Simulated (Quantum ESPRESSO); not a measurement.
# Sb (I4/mcm) in Quantum ESPRESSO: equation of state, part 2 of 2

Quantum ESPRESSO 7.5.

## 3. Single point, PBEsol, 31.58 Å³/atom

The input, pw.in:

```
&CONTROL
  calculation = 'scf'
  prefix = 'pwscf'
  outdir = './tmp'
  pseudo_dir = './pseudo'
  tprnfor = .true.
  tstress = .true.
  disk_io = 'nowf'
/
&SYSTEM
  ibrav = 0
  nat = 4
  ntyp = 1
  ecutwfc = 45
  ecutrho = 360
  nbnd = 40
  occupations = 'smearing'
  smearing = 'fd'
  degauss = 0.00367493
/
&ELECTRONS
  conv_thr = 8d-10
  electron_maxstep = 120
  mixing_beta = 0.5
/
ATOMIC_SPECIES
Sb   121.7600 sb_pbesol_v1.4.uspp.F.UPF
CELL_PARAMETERS angstrom
  -3.9755443643    3.9755443643    1.9981119061
   3.9755443643   -3.9755443643    1.9981119061
   3.9755443643    3.9755443643   -1.9981119061
ATOMIC_POSITIONS crystal
Sb     0.6512630600    0.1512630600    0.8025261200
Sb     0.1512630600    0.3487369400    0.5000000000
Sb     0.3487369400    0.8487369400    0.1974738800
Sb     0.8487369400    0.6512630600    0.5000000000
K_POINTS automatic
7 7 7 0 0 0
```

Potentials or basis: GBRV 1.5 PBEsol.

Started as:

```
$ OMP_NUM_THREADS=1 mpirun -n 2 pw.x -nk 2 -in pw.in > pw.out
```

Wall time 100 s (2 MPI ranks of Arm Neoverse V1, shared host); peak memory 0.58 GiB.

It converged, with:

| Quantity | Value |
| --- | --- |
| Free energy | -10045.3970 eV |
| Pressure | 1.4 GPa |
| Largest force | 0.029 eV/Å |
| Band gap on the k mesh | none (metal or under the smearing width) |

## 4. Single point, PBEsol, 32.24 Å³/atom

Edit pw.in of step 3 so:

```diff
@@ -28,5 +28,5 @@
 CELL_PARAMETERS angstrom
-  -3.9755443643    3.9755443643    1.9981119061
-   3.9755443643   -3.9755443643    1.9981119061
-   3.9755443643    3.9755443643   -1.9981119061
+  -4.0029627780    4.0029627780    2.0118924237
+   4.0029627780   -4.0029627780    2.0118924237
+   4.0029627780    4.0029627780   -2.0118924237
 ATOMIC_POSITIONS crystal
```

Started as:

```
$ OMP_NUM_THREADS=1 mpirun -n 2 pw.x -nk 2 -in pw.in > pw.out
```

Run time: 1.7 min. Hardware: 2 MPI ranks of Arm Neoverse V1, shared host; peak memory 0.6 GiB.

Results (log left out):

```yaml
Free_energy: -10045.4130 eV
Pressure: 0.2 GPa
Largest_force: 0.006 eV/Å
Band_gap_on_the_k_mesh: none (metal or under the smearing width)
```

## 5. Single point, PBEsol, 32.90 Å³/atom

Edit pw.in of step 4 so:

```diff
@@ -28,5 +28,5 @@
 CELL_PARAMETERS angstrom
-  -4.0029627780    4.0029627780    2.0118924237
-   4.0029627780   -4.0029627780    2.0118924237
-   4.0029627780    4.0029627780   -2.0118924237
+  -4.0300106443    4.0300106443    2.0254867038
+   4.0300106443   -4.0300106443    2.0254867038
+   4.0300106443    4.0300106443   -2.0254867038
 ATOMIC_POSITIONS crystal
```

Started as:

```
$ OMP_NUM_THREADS=1 mpirun -n 2 pw.x -nk 2 -in pw.in > pw.out
```

Run time: 1.7 min. Hardware: 2 MPI ranks of Arm Neoverse V1, shared host; peak memory 0.6 GiB.

Results (log left out):

* Free energy: -10045.4108 eV
* Pressure: -0.9 GPa
* Largest force: 0.039 eV/Å
* Band gap on the k mesh: none (metal or under the smearing width)

## 6. Single point, PBEsol, 33.55 Å³/atom

Edit pw.in of step 5 so:

```diff
@@ -28,5 +28,5 @@
 CELL_PARAMETERS angstrom
-  -4.0300106443    4.0300106443    2.0254867038
-   4.0300106443   -4.0300106443    2.0254867038
-   4.0300106443    4.0300106443   -2.0254867038
+  -4.0567002343    4.0567002343    2.0389009140
+   4.0567002343   -4.0567002343    2.0389009140
+   4.0567002343    4.0567002343   -2.0389009140
 ATOMIC_POSITIONS crystal
```

Potentials or basis: GBRV 1.5 PBEsol.

Started as:

```
$ OMP_NUM_THREADS=1 mpirun -n 2 pw.x -nk 2 -in pw.in > pw.out
```

It took 1.7 min on 2 MPI ranks of Arm Neoverse V1, shared host; peak memory 0.62 GiB.

The run converged. Its results:

```
Free energy            : -10045.3922 eV
Pressure               : -1.8 GPa
Largest force          : 0.069 eV/Å
Band gap on the k mesh : none (metal or under the smearing width)
```

## 7. Single point, PBEsol, 34.21 Å³/atom

Edit pw.in of step 6 so:

```diff
@@ -28,5 +28,5 @@
 CELL_PARAMETERS angstrom
-  -4.0567002343    4.0567002343    2.0389009140
-   4.0567002343   -4.0567002343    2.0389009140
-   4.0567002343    4.0567002343   -2.0389009140
+  -4.0830431818    4.0830431818    2.0521409013
+   4.0830431818   -4.0830431818    2.0521409013
+   4.0830431818    4.0830431818   -2.0521409013
 ATOMIC_POSITIONS crystal
```

Started as:

```
$ OMP_NUM_THREADS=1 mpirun -n 2 pw.x -nk 2 -in pw.in > pw.out
```

Run time: 1.7 min. Hardware: 2 MPI ranks of Arm Neoverse V1, shared host; peak memory 0.62 GiB.

The run converged. Its results:

```
Free energy            : -10045.3592 eV
Pressure               : -2.6 GPa
Largest force          : 0.098 eV/Å
Band gap on the k mesh : none (metal or under the smearing width)
```

## 8. Single point, PBEsol, 34.87 Å³/atom

Edit pw.in of step 7 so:

```diff
@@ -28,5 +28,5 @@
 CELL_PARAMETERS angstrom
-  -4.0830431818    4.0830431818    2.0521409013
-   4.0830431818   -4.0830431818    2.0521409013
-   4.0830431818    4.0830431818   -2.0521409013
+  -4.1090505274    4.1090505274    2.0652122148
+   4.1090505274   -4.1090505274    2.0652122148
+   4.1090505274    4.1090505274   -2.0652122148
 ATOMIC_POSITIONS crystal
```

Started as:

```
$ OMP_NUM_THREADS=1 mpirun -n 2 pw.x -nk 2 -in pw.in > pw.out
```

Wall time 1.7 min (2 MPI ranks of Arm Neoverse V1, shared host); peak memory 0.64 GiB.

Results (log left out):

- Free energy: -10045.3132 eV
- Pressure: -3.4 GPa
- Largest force: 0.123 eV/Å
- Band gap on the k mesh: none (metal or under the smearing width)

## 9. Equation of state, PBEsol

Potentials or basis: GBRV 1.5 PBEsol.

No new run: the results of the series are fitted here.

Results:

| Property | Result |
| --- | --- |
| Equilibrium volume | 32.48 Å³/atom |
| Bulk modulus at fixed shape and positions | 53 GPa |
| Pressure derivative of the bulk modulus | 4.7 |

Energy against volume, from the lowest point:
```csv
volume (Å³/atom),energy (meV/atom)
30.922,13.13
31.580,4.00
32.238,0.00
32.896,0.55
33.554,5.20
34.212,13.46
34.870,24.97
```

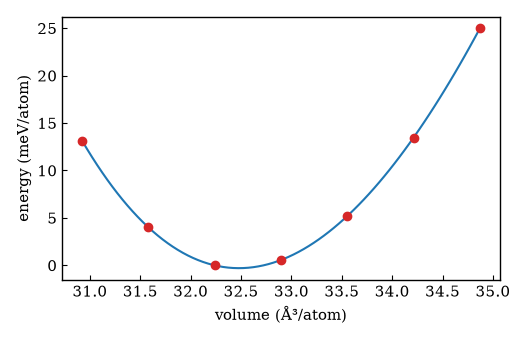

E(V) and its fit.

Caveat: the cell was scaled at fixed shape and fractional positions, which overstates the stiffness of a crystal with free parameters, most of all of layers and chains. Spin-orbit coupling is left out, which matters for the levels of Sb.
